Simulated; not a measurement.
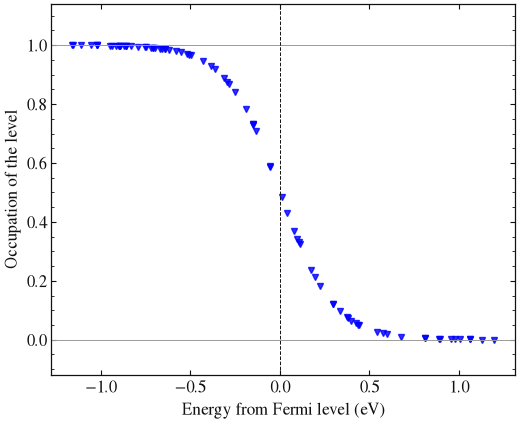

Occupations of the one-electron levels of the k mesh against their energy, from a run on SrGe₂Pd₂, space group I4/mmm (No. 139), 5 atoms in the cell, with the program.

Which smearing scheme was used (Fermi-Dirac, Gaussian, Methfessel-Paxton or cold), and about what width?

Answer. Fermi-Dirac smearing with a width of 0.15 eV. The occupations stay between 0 and 1 and have long exponential tails; the slope at the Fermi level is 1/(4 × width).

The run behind this (5 atoms in its input) took 28 s of wall time on one thread of Arm Neoverse V2. The host was shared with other jobs. The program was a development build.
